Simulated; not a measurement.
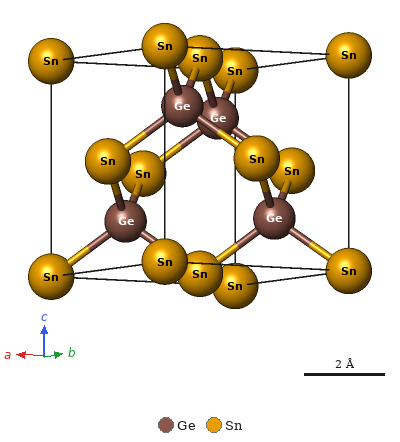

Fig. 1: The input geometry (ball-and-stick view of the cell 4 times as large as that of the calculation, set on its symmetry axes, seen at an oblique angle). Near neighbours in the crystal (not all of them lie inside the picture): Ge has 4 Sn at 2.34 Å; Sn has 4 Ge at 2.34 Å.

Geometry relaxation, with input and output: SnGe (part 1 of 2)

- system: SnGe (F-43m, 2 atoms in the cell)
- method: DFT PBE, scalar-relativistic, plane waves, PAW, no spin polarisation

The structure was made by swapping elements on the sites of another compound; it need not be a known phase. It belongs to a series of runs on one base structure; here: C -> Sn, Si -> Ge on all its sites, cell and atoms relaxed.

### Input file
```yaml
crystal:
  lattice:
    - [0.0, 2.7076033749, 2.7076033749]
    - [2.7076033749, 0.0, 2.7076033749]
    - [2.7076033749, 2.7076033749, 0.0]
  atoms:
    - { symbol: Ge, position: [0.25, 0.25, 0.25] }
    - { symbol: Sn, position: [0.0, 0.0, 0.0] }
basis:
  ecutwfc: 420
kpoints:
  mp_grid: { grid: [6, 6, 6] }
hamiltonian:
  xc: pbe
scf:
  occupations: { method: gaussian, width: 0.1 }
output:
  forces: true
  stress: true
  eigenvalues: true
relax:
  adjacent_minimum: "off"
  f_tol: 0.05
  max_steps: 60
  cell: { stress_tol: 0.5 }
```

Run on 1 thread of Intel Xeon (Granite Rapids), 32 GiB of memory available, shared host.

Command:
```bash
dft run input.yaml --threads 1 --pin off --max-ram 2560MiB --backend cpu --events-out ev --progress --plain --runs-dir out
```

### Log
```
Engine: dft, x86_64-unknown-linux-gnu
Pseudopotentials: kind: paw
Pseudopotential: Ge, paw, valence charge 14, recommended cutoff 420 eV (normal), Ge.paw
Pseudopotential: Sn, paw, valence charge 14, recommended cutoff 420 eV (normal), Sn.paw
Functional definition: PBE
  parameter kappa = 0.804
  parameter beta = 0.06672455060314922
  exchange = pbe_x(kappa = kappa, mu = beta*pi^2/3)
  correlation = pbe_c(beta = beta)
Crystal: 2 atoms, lattice volume = 39.700 Å³
Basis set: ecut = 420 eV, 749 PW (Γ), exchange–correlation on 54×54×54 points (8 copies of the dense FFT grid, shifted against one another)
Bands: 18, of which v1, the nominal top of the filled ones, is band 14 counted from 1 (13 counted from 0)
Symmetry: 24 space group operations
Space group: F-43m (ITA 216), of the structure as read, at distance tolerance 3.4e-5 Å
k-points: 16 of 216 (time reversal used)
Non-local potential: Ge, projectors of the file, l = 0: 2, l = 1: 2, l = 2: 3, l = 3: 1
Non-local potential: Sn, projectors of the file, l = 0: 2, l = 1: 2, l = 2: 2, l = 3: 2
PAW form: soft (Blöchl's): semilocal exchange-correlation on the pseudo side does not see the compensation charge
PAW one-centre angular grid: Ge, 590 points (default); XC on 64 Gauss nodes
PAW one-centre angular grid: Sn, 590 points (default); XC on 64 Gauss nodes
Initial density: superposition of atomic densities (neutral atoms: chi_scale 0, normalization atom), corrected by the library's trained network
Initial wavefunctions: pseudopotential atomic-orbital guess
Functional: x = pbe(κ = 0.804, μ = 0.2195149727645171), c = pbe(β = 0.06672455060314922)
SCF iter   1: F=—  HF=-10316.946227 eV  |F-HF|=—  |Δ(HF+E_count)|=         —  Δρ=1.92e-3  dr2=2.59e-3  ethr=1.77e-3  ⟨swp⟩=5.9  Hψ=1453  notcnv=0
preconditioner: auto → none  [insulator: Δε(μ)=0.131 eV  Ē_g=23.399 eV  σ=0.100 eV  W_gap=0.64  n_scr=14 (ndim 8)  ℏωp=31.2 eV  f_vac=0.009  D(μ)=0.25/eV (n_scr^D=0)  ε∞_Penn≈2.8]
SCF iter   2: F=—  HF=-10316.944368 eV  |F-HF|=—  |Δ(HF+E_count)|=   1.86e-3  Δρ=1.26e-3  dr2=4.14e-4  ethr=9.23e-6  ⟨swp⟩=2.3  Hψ=640  notcnv=0
SCF iter   3: F=—  HF=-10316.944289 eV  |F-HF|=—  |Δ(HF+E_count)|=   7.90e-5  Δρ=3.45e-4  dr2=5.36e-5  ethr=1.48e-6  ⟨swp⟩=2.0  Hψ=453  notcnv=0
SCF iter   4: F=—  HF=-10316.944304 eV  |F-HF|=—  |Δ(HF+E_count)|=   1.49e-5  Δρ=1.02e-4  dr2=3.22e-6  ethr=1.92e-7  ⟨swp⟩=2.1  Hψ=359  notcnv=0
SCF iter   5: F=—  HF=-10316.944305 eV  |F-HF|=—  |Δ(HF+E_count)|=   1.15e-6  Δρ=3.60e-5  dr2=6.13e-7  ethr=1.15e-8  ⟨swp⟩=2.1  Hψ=444  notcnv=0
SCF iter   6: F=-10316.944305 eV  HF=-10316.944305 eV  |F-HF|=3.55e-8  |Δ(HF+E_count)|=   8.59e-8  Δρ=1.05e-5  dr2=2.46e-8  ethr=3.57e-10  ⟨swp⟩=3.7  Hψ=1237  notcnv=0
SCF 1 converged in 6 iterations: F = -10316.944305 eV  dr2 = 2.46e-8
  greatest PAW one-centre occupation: 0.998 electrons in one spin orbital (limit 2), on the Ge atom at site 0 (counted from 0), in its partial waves of l = 2
relax step   1: F+E_penalty+E_count = -10316.94430510 eV  Δ(F+E_penalty+E_count) = +0.000e0 eV  max|allowed force component| = 2.082e-16 eV/Å  Δτ_max = 0.0000 Å  P = +50.131 GPa  Ω = 39.700 Å³  (6 SCF iters, dr2 threshold 1.00e-7 eV, accepted)
Crystal: 2 atoms, lattice volume = 45.793 Å³
Basis set: ecut = 420 eV, 893 PW (Γ), exchange–correlation on 54×54×54 points (8 copies of the dense FFT grid, shifted against one another)
Initial density: handed on by an earlier stage of this run
Initial wavefunctions: those handed on with the density
iter 1 solved again at ethr=8.22e-5 eV; its pass at ethr=3.10e-3 eV (dr2=2.30e-2 eV) is discarded
SCF iter   1: F=—  HF=-10318.285982 eV  |F-HF|=—  |Δ(HF+E_count)|=         —  Δρ=6.24e-3  dr2=2.31e-2  ethr=8.22e-5  ⟨swp⟩=1.0  Hψ=1914  notcnv=0
preconditioner: auto → none  [insulator: Δε(μ)=0.187 eV  Ē_g=22.634 eV  σ=0.100 eV  W_gap=0.81  n_scr=14 (ndim 8)  ℏωp=29.0 eV  f_vac=0.065  D(μ)=0.13/eV (n_scr^D=0)  ε∞_Penn≈2.6]
SCF iter   2: F=—  HF=-10318.287180 eV  |F-HF|=—  |Δ(HF+E_count)|=   1.20e-3  Δρ=2.80e-3  dr2=3.17e-3  ethr=8.22e-5  ⟨swp⟩=2.0  Hψ=402  notcnv=0
SCF iter   3: F=—  HF=-10318.289090 eV  |F-HF|=—  |Δ(HF+E_count)|=   1.91e-3  Δρ=9.87e-4  dr2=4.63e-4  ethr=1.13e-5  ⟨swp⟩=2.0  Hψ=512  notcnv=0
SCF iter   4: F=—  HF=-10318.289260 eV  |F-HF|=—  |Δ(HF+E_count)|=   1.70e-4  Δρ=2.28e-4  dr2=1.80e-5  ethr=1.65e-6  ⟨swp⟩=2.0  Hψ=514  notcnv=0
SCF iter   5: F=—  HF=-10318.289279 eV  |F-HF|=—  |Δ(HF+E_count)|=   1.88e-5  Δρ=6.66e-5  dr2=1.16e-6  ethr=6.42e-8  ⟨swp⟩=2.0  Hψ=513  notcnv=0
SCF iter   6: F=-10318.289280 eV  HF=-10318.289280 eV  |F-HF|=4.24e-8  |Δ(HF+E_count)|=   1.29e-6  Δρ=1.25e-5  dr2=4.74e-8  ethr=7.14e-10  ⟨swp⟩=6.9  Hψ=1442  notcnv=0
SCF 2 converged in 6 iterations: F = -10318.289280 eV  dr2 = 4.74e-8
relax step   2: F+E_penalty+E_count = -10318.28927988 eV  Δ(F+E_penalty+E_count) = -1.345e0 eV  max|allowed force component| = 4.163e-17 eV/Å  Δτ_max = 0.0000 Å  P = +23.522 GPa  Ω = 45.793 Å³  energy of the carried Pulay correction = -2.356e-3 eV  (6 SCF iters, dr2 threshold 2.00e-7 eV, accepted)
Crystal: 2 atoms, lattice volume = 52.609 Å³
Basis set: ecut = 420 eV, 965 PW (Γ), exchange–correlation on 54×54×54 points (8 copies of the dense FFT grid, shifted against one another)
iter 1 solved again at ethr=9.04e-5 eV; its pass at ethr=3.10e-3 eV (dr2=2.53e-2 eV) is discarded
SCF iter   1: F=—  HF=-10318.915092 eV  |F-HF|=—  |Δ(HF+E_count)|=         —  Δρ=5.88e-3  dr2=2.55e-2  ethr=9.04e-5  ⟨swp⟩=1.0  Hψ=1963  notcnv=0
preconditioner: auto → none  [insulator: Δε(μ)=0.172 eV  Ē_g=21.985 eV  σ=0.100 eV  W_gap=0.64  n_scr=14 (ndim 8)  ℏωp=27.1 eV  f_vac=0.097  D(μ)=0.19/eV (n_scr^D=0)  ε∞_Penn≈2.5]
SCF iter   2: F=—  HF=-10318.915987 eV  |F-HF|=—  |Δ(HF+E_count)|=   8.94e-4  Δρ=2.70e-3  dr2=3.72e-3  ethr=9.04e-5  ⟨swp⟩=2.0  Hψ=390  notcnv=0
SCF iter   3: F=—  HF=-10318.917817 eV  |F-HF|=—  |Δ(HF+E_count)|=   1.83e-3  Δρ=1.03e-3  dr2=5.86e-4  ethr=1.33e-5  ⟨swp⟩=2.0  Hψ=513  notcnv=0
SCF iter   4: F=—  HF=-10318.917956 eV  |F-HF|=—  |Δ(HF+E_count)|=   1.39e-4  Δρ=2.32e-4  dr2=1.98e-5  ethr=2.09e-6  ⟨swp⟩=2.0  Hψ=513  notcnv=0
SCF iter   5: F=—  HF=-10318.917997 eV  |F-HF|=—  |Δ(HF+E_count)|=   4.12e-5  Δρ=5.39e-5  dr2=9.66e-7  ethr=7.07e-8  ⟨swp⟩=2.1  Hψ=367  notcnv=0
SCF iter   6: F=-10318.917999 eV  HF=-10318.917999 eV  |F-HF|=2.52e-8  |Δ(HF+E_count)|=   1.77e-6  Δρ=1.16e-5  dr2=5.12e-8  ethr=7.14e-10  ⟨swp⟩=7.0  Hψ=1433  notcnv=0
SCF 3 converged in 6 iterations: F = -10318.917999 eV  dr2 = 5.12e-8
relax step   3: F+E_penalty+E_count = -10318.91799922 eV  Δ(F+E_penalty+E_count) = -6.287e-1 eV  max|allowed force component| = 3.238e-17 eV/Å  Δτ_max = 0.0000 Å  P = +7.920 GPa  Ω = 52.609 Å³  energy of the carried Pulay correction = -4.627e-3 eV  (6 SCF iters, dr2 threshold 2.00e-7 eV, accepted)
Crystal: 2 atoms, lattice volume = 56.898 Å³
Basis set: ecut = 420 eV, 1139 PW (Γ), exchange–correlation on 54×54×54 points (8 copies of the dense FFT grid, shifted against one another)
iter 1 solved again at ethr=2.95e-5 eV; its pass at ethr=3.10e-3 eV (dr2=8.26e-3 eV) is discarded
SCF iter   1: F=—  HF=-10319.042581 eV  |F-HF|=—  |Δ(HF+E_count)|=         —  Δρ=3.26e-3  dr2=8.35e-3  ethr=2.95e-5  ⟨swp⟩=2.3  Hψ=1835  notcnv=0
preconditioner: auto → none  [insulator: Δε(μ)=0.436 eV  Ē_g=21.679 eV  σ=0.100 eV  W_gap=0.66  n_scr=14 (ndim 8)  ℏωp=26.0 eV  f_vac=0.102  D(μ)=0.31/eV (n_scr^D=0)  ε∞_Penn≈2.4]
SCF iter   2: F=—  HF=-10319.042355 eV  |F-HF|=—  |Δ(HF+E_count)|=   2.26e-4  Δρ=1.51e-3  dr2=1.26e-3  ethr=2.95e-5  ⟨swp⟩=2.3  Hψ=404  notcnv=0
SCF iter   3: F=—  HF=-10319.042766 eV  |F-HF|=—  |Δ(HF+E_count)|=   4.11e-4  Δρ=5.75e-4  dr2=2.12e-4  ethr=4.48e-6  ⟨swp⟩=2.0  Hψ=509  notcnv=0
SCF iter   4: F=—  HF=-10319.042797 eV  |F-HF|=—  |Δ(HF+E_count)|=   3.07e-5  Δρ=1.14e-4  dr2=5.15e-6  ethr=7.56e-7  ⟨swp⟩=2.0  Hψ=514  notcnv=0
SCF iter   5: F=—  HF=-10319.042814 eV  |F-HF|=—  |Δ(HF+E_count)|=   1.66e-5  Δρ=2.56e-5  dr2=2.51e-7  ethr=1.84e-8  ⟨swp⟩=2.0  Hψ=351  notcnv=0
SCF iter   6: F=-10319.042814 eV  HF=-10319.042814 eV  |F-HF|=1.64e-8  |Δ(HF+E_count)|=   5.46e-7  Δρ=5.68e-6  dr2=1.39e-8  ethr=7.14e-10  ⟨swp⟩=6.8  Hψ=1299  notcnv=0
SCF 4 converged in 6 iterations: F = -10319.042814 eV  dr2 = 1.39e-8
relax step   4: F+E_penalty+E_count = -10319.04281405 eV  Δ(F+E_penalty+E_count) = -1.248e-1 eV  max|allowed force component| = 4.626e-17 eV/Å  Δτ_max = 0.0000 Å  P = +1.819 GPa  Ω = 56.898 Å³  energy of the carried Pulay correction = -5.895e-3 eV  (6 SCF iters, dr2 threshold 2.00e-7 eV, accepted)
Crystal: 2 atoms, lattice volume = 58.567 Å³
iter 1 solved again at ethr=3.72e-6 eV; its pass at ethr=3.10e-3 eV (dr2=1.04e-3 eV) is discarded
SCF iter   1: F=—  HF=-10319.051000 eV  |F-HF|=—  |Δ(HF+E_count)|=         —  Δρ=1.16e-3  dr2=1.06e-3  ethr=3.72e-6  ⟨swp⟩=3.0  Hψ=1910  notcnv=0
preconditioner: auto → none  [insulator: Δε(μ)=0.348 eV  Ē_g=21.587 eV  σ=0.100 eV  W_gap=0.56  n_scr=14 (ndim 8)  ℏωp=25.7 eV  f_vac=0.094  D(μ)=0.27/eV (n_scr^D=0)  ε∞_Penn≈2.4]
SCF iter   2: F=—  HF=-10319.050925 eV  |F-HF|=—  |Δ(HF+E_count)|=   7.50e-5  Δρ=5.48e-4  dr2=1.67e-4  ethr=3.72e-6  ⟨swp⟩=2.1  Hψ=510  notcnv=0
SCF iter   3: F=—  HF=-10319.050968 eV  |F-HF|=—  |Δ(HF+E_count)|=   4.32e-5  Δρ=2.02e-4  dr2=2.81e-5  ethr=5.97e-7  ⟨swp⟩=2.0  Hψ=509  notcnv=0
SCF iter   4: F=—  HF=-10319.050973 eV  |F-HF|=—  |Δ(HF+E_count)|=   5.13e-6  Δρ=3.55e-5  dr2=4.92e-7  ethr=1.00e-7  ⟨swp⟩=2.0  Hψ=511  notcnv=0
SCF iter   5: F=-10319.050974 eV  HF=-10319.050974 eV  |F-HF|=4.84e-8  |Δ(HF+E_count)|=   7.61e-7  Δρ=7.76e-6  dr2=2.70e-8  ethr=7.14e-10  ⟨swp⟩=6.8  Hψ=1250  notcnv=0
SCF 5 converged in 5 iterations: F = -10319.050974 eV  dr2 = 2.70e-8
relax step   5: F+E_penalty+E_count = -10319.05097366 eV  Δ(F+E_penalty+E_count) = -8.160e-3 eV  max|allowed force component| = 2.776e-17 eV/Å  Δτ_max = 0.0000 Å  P = -0.135 GPa  Ω = 58.567 Å³  energy of the carried Pulay correction = -6.359e-3 eV  (5 SCF iters, dr2 threshold 2.00e-7 eV, accepted)
Basis set: ecut = 420 eV, 1139 PW (Γ), exchange–correlation on 60×60×60 points (8 copies of the dense FFT grid, shifted against one another)
Initial wavefunctions: pseudopotential atomic-orbital guess (no wavefunctions were taken with the density)
iter 1 solved again at ethr=2.71e-6 eV; its pass at ethr=3.10e-3 eV (dr2=7.57e-4 eV) is discarded
SCF iter   1: F=—  HF=-10318.987804 eV  |F-HF|=—  |Δ(HF+E_count)|=         —  Δρ=5.69e-3  dr2=6.44e-4  ethr=2.71e-6  ⟨swp⟩=2.2  Hψ=2032  notcnv=0
preconditioner: auto → none  [insulator: Δε(μ)=0.359 eV  Ē_g=21.615 eV  σ=0.100 eV  W_gap=0.57  n_scr=14 (ndim 8)  ℏωp=25.7 eV  f_vac=0.089  D(μ)=0.28/eV (n_scr^D=0)  ε∞_Penn≈2.4]
SCF iter   2: F=—  HF=-10319.062798 eV  |F-HF|=—  |Δ(HF+E_count)|=   7.50e-2  Δρ=2.94e-3  dr2=3.10e-4  ethr=2.30e-6  ⟨swp⟩=2.0  Hψ=552  notcnv=0
SCF iter   3: F=—  HF=-10319.090245 eV  |F-HF|=—  |Δ(HF+E_count)|=   2.74e-2  Δρ=1.26e-3  dr2=4.96e-5  ethr=1.11e-6  ⟨swp⟩=2.0  Hψ=512  notcnv=0
SCF iter   4: F=—  HF=-10319.097505 eV  |F-HF|=—  |Δ(HF+E_count)|=   7.26e-3  Δρ=1.14e-4  dr2=7.54e-6  ethr=1.77e-7  ⟨swp⟩=2.0  Hψ=512  notcnv=0
SCF iter   5: F=—  HF=-10319.097527 eV  |F-HF|=—  |Δ(HF+E_count)|=   2.26e-5  Δρ=2.43e-5  dr2=3.93e-7  ethr=2.69e-8  ⟨swp⟩=2.1  Hψ=446  notcnv=0
SCF iter   6: F=—  HF=-10319.097529 eV  |F-HF|=—  |Δ(HF+E_count)|=   1.42e-6  Δρ=1.12e-5  dr2=4.74e-8  ethr=1.40e-9  ⟨swp⟩=2.1  Hψ=517  notcnv=0
SCF iter   7: F=-10319.097529 eV  HF=-10319.097529 eV  |F-HF|=1.38e-10  |Δ(HF+E_count)|=   4.18e-7  Δρ=1.53e-6  dr2=1.37e-9  ethr=7.14e-12  ⟨swp⟩=3.9  Hψ=1206  notcnv=0
SCF 6 converged in 7 iterations: F = -10319.097529 eV  dr2 = 1.37e-9
relax step   6: F+E_penalty+E_count = -10319.09752893 eV  Δ(F+E_penalty+E_count) = -4.656e-2 eV  max|allowed force component| = 4.626e-17 eV/Å  Δτ_max = 0.0000 Å  P = +1.285 GPa  Ω = 58.567 Å³  stress off target by 1.28e0 GPa  SCF on the basis re-selected at this cell (its energy is not comparable with the rows above)  (7 SCF iters)
basis re-selected at this cell: Δ(F+E_penalty+E_count) = -4.656e-2 eV, ΔP = +1.420 GPa vs the last step (what re-selecting the basis moved, of the pressure what is left beyond the Pulay correction that the steps carried, after the strain that the cell walked since its last selection, with what the two solves' SCF thresholds leave and, on support functions, any second-order correction that the steps lacked; it is no measure of the basis error at this ecutwfc). The dense FFT grid was sized anew with the basis: this SCF ran on 30×30×30 points, the steps before it on 27×27×27, so part of this shift can come from that change (see relax.cell in the input reference). This SCF's stress stands 1.28e0 GPa from its target on what of the cell is left free (relax.cell.stress_tol is 5.00e-1 GPa) and its largest allowed force component is 4.63e-17 eV/Å (relax.f_tol is 5.00e-2 eV/Å): not within both, so this SCF does not close the relaxation
Crystal: 2 atoms, lattice volume = 59.722 Å³
Basis set: ecut = 420 eV, 1211 PW (Γ), exchange–correlation on 60×60×60 points (8 copies of the dense FFT grid, shifted against one another)
iter 1 solved again at ethr=1.47e-6 eV; its pass at ethr=3.10e-3 eV (dr2=4.12e-4 eV) is discarded
```

Run time: the PBE cell relaxation behind this (2 atoms in its input) needed 12 s (wall time) on one thread of Intel Xeon 6975P-C (Granite Rapids). The machine was shared, and the program was a development build.
